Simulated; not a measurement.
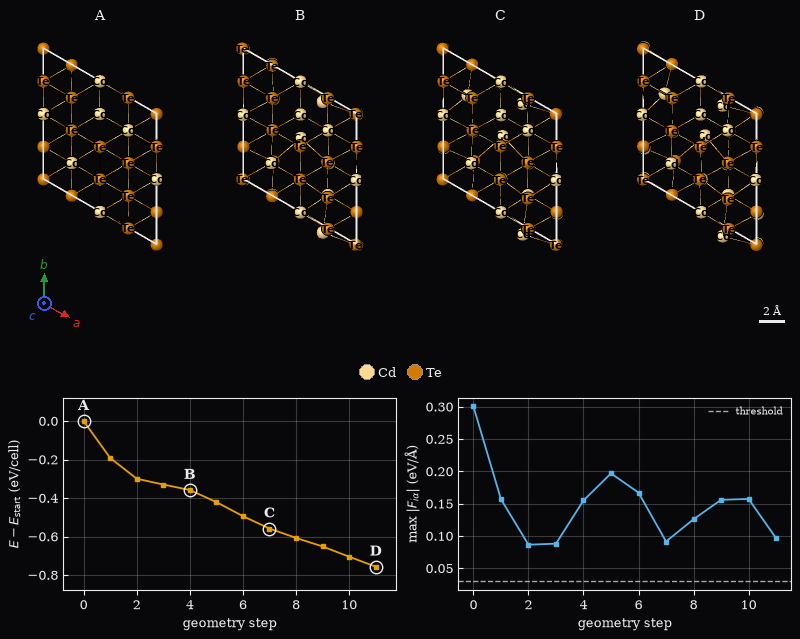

Frames of a relaxation of a defect cell of composition Cd$_{16}$Te$_{15}$, marked on the history of the run. The picture is a ball-and-stick view of the cell of the calculation (origin shifted), seen along the c axis.

Atoms near the defect were shaken at random by about 0.03 Å in each direction, so part of the fall in energy undoes that.

Level of theory: DFT PBE, scalar-relativistic, plane waves, PAW.

Input
```yaml
crystal:
  lattice:
    - [6.620040467, 6.620040467, 6.620040467]
    - [-6.620040467, 6.620040467, -6.620040467]
    - [-6.620040467, -6.620040467, 6.620040467]
  atoms:
    - { symbol: Cd, position: [-0.0061092165, -0.0017588511, -0.0031308651], spin: 0.5 }
    - { symbol: Cd, position: [0.0, 0.75, 0.25] }
    - { symbol: Cd, position: [0.2487172359, 0.7538144002, 2.84098e-05], spin: 0.5 }
    - { symbol: Cd, position: [0.0, 0.5, 0.5] }
    - { symbol: Cd, position: [0.25, 0.5, 0.25] }
    - { symbol: Cd, position: [0.5, 0.5, 0.0] }
    - { symbol: Cd, position: [0.0, 0.25, 0.75] }
    - { symbol: Cd, position: [0.25, 0.25, 0.5] }
    - { symbol: Cd, position: [0.4959879364, 0.2502714988, 0.2487890135], spin: 0.5 }
    - { symbol: Cd, position: [0.75, 0.25, 0.0] }
    - { symbol: Cd, position: [0.2476453797, -0.001551719, 0.7478013709], spin: 0.5 }
    - { symbol: Cd, position: [0.5, 0.0, 0.5] }
    - { symbol: Cd, position: [0.75, 0.0, 0.25] }
    - { symbol: Cd, position: [0.5, 0.75, 0.75] }
    - { symbol: Cd, position: [0.75, 0.75, 0.5] }
    - { symbol: Cd, position: [0.75, 0.5, 0.75] }
    - { symbol: Te, position: [0.25, 0.75, 0.25] }
    - { symbol: Te, position: [0.5, 0.75, 0.0] }
    - { symbol: Te, position: [0.25, 0.5, 0.5] }
    - { symbol: Te, position: [0.5, 0.5, 0.25] }
    - { symbol: Te, position: [0.75, 0.5, 0.0] }
    - { symbol: Te, position: [0.25, 0.25, 0.75] }
    - { symbol: Te, position: [0.5, 0.25, 0.5] }
    - { symbol: Te, position: [0.75, 0.25, 0.25] }
    - { symbol: Te, position: [0.0, 0.25, 0.0] }
    - { symbol: Te, position: [0.5, 0.0, 0.75] }
    - { symbol: Te, position: [0.75, 0.0, 0.5] }
    - { symbol: Te, position: [0.0, 0.0, 0.25] }
    - { symbol: Te, position: [0.75, 0.75, 0.75] }
    - { symbol: Te, position: [0.0, 0.75, 0.5] }
    - { symbol: Te, position: [0.0, 0.5, 0.75] }
  host:
    lattice:
      - [0.0, 3.3100202335, 3.3100202335]
      - [3.3100202335, 0.0, 3.3100202335]
      - [3.3100202335, 3.3100202335, 0.0]
    atoms:
      - { symbol: Cd, position: [0.0, 0.0, 0.0] }
      - { symbol: Te, position: [0.25, 0.25, 0.25] }
basis:
  ecutwfc: 420
  xc_grid: 2
kpoints:
  mp_grid: { grid: [2, 2, 2], shift: [0.5, 0.5, 0.5] }
hamiltonian:
  xc: pbe
scf:
  occupations: { method: gaussian, width: 0.02 }
  lower_state_search: "off"
output:
  forces: true
  stress: false
  eigenvalues: true
  populations: true
  charged_corrections:
    defect_position: [0.25, 0.0, 0.0]
    epsilon: [[12.6122, 0.0, 0.0], [0.0, 12.6122, 0.0], [0.0, 0.0, 12.6122]]
  write_density: true
  write_potential: true
  elf: true
  volumetric_format: npy
magnetization:
  spin_polarized: true
relax:
  adjacent_minimum: "off"
  f_tol: 0.03
  max_steps: 40
```

Run as
```bash
dft run input.yaml --threads 8 --pin off --max-ram 16384MiB --backend cpu --events-out ev --progress --plain --runs-dir out
```

**Describe the path.**

The run was cut off at its time limit before it had confirmed the relaxation, so the last structure need not be the relaxed one. The largest move is that of Cd3, 0.99 Å roughly along [1 3 1]. By element the largest moves are Cd 0.99 Å, Te 0.33 Å. The lattice vectors keep their values. Some distances before and after: Cd3–Cd9 4.648 → 2.877 Å, Cd3–Te31 2.877 → 3.325 Å, Cd9–Te20 2.844 → 3.173 Å, Cd3–Te17 2.876 → 3.116 Å. Bond angles that change, for instance: Te17–Cd3–Te31 108.9° → 84.6°, Te18–Cd3–Te31 108.4° → 87.7°, Te20–Cd9–Te23 110.1° → 90.4°. After 11 geometry steps the energy has fallen by 0.756 eV per cell of the calculation. Largest force component: 0.3 eV/Å at the start, 0.097 eV/Å at the end. The program noted that the starting moments weren't kept. From step 0 to 4: Cd3 moves most (0.71 Å), energy −0.358 eV per cell of the calculation. From step 4 to 7: Cd1 moves most (0.58 Å), energy −0.200 eV per cell of the calculation. From step 7 to 11: Cd11 moves most (0.70 Å), energy −0.198 eV per cell of the calculation.

| step | E − E(0), meV/atom | largest force component, eV/Å |
| --- | --- | --- |
| 0 | 0.00 | 0.3004 |
| 1 | -6.18 | 0.1569 |
| 2 | -9.66 | 0.0866 |
| 3 | -10.64 | 0.0881 |
| 4 | -11.55 | 0.1551 |
| 5 | -13.58 | 0.1969 |
| 6 | -15.93 | 0.1671 |
| 7 | -18.01 | 0.0915 |
| 8 | -19.58 | 0.1260 |
| 9 | -21.01 | 0.1560 |
| 10 | -22.73 | 0.1573 |
| 11 | -24.40 | 0.0966 |

The PBE relaxation behind this (31 atoms in its input) was stopped at its time limit after 29 min of wall time on 8 threads of Arm Neoverse V1, with a peak memory of 12 GiB. The machine was shared with other jobs. The program was a development build.
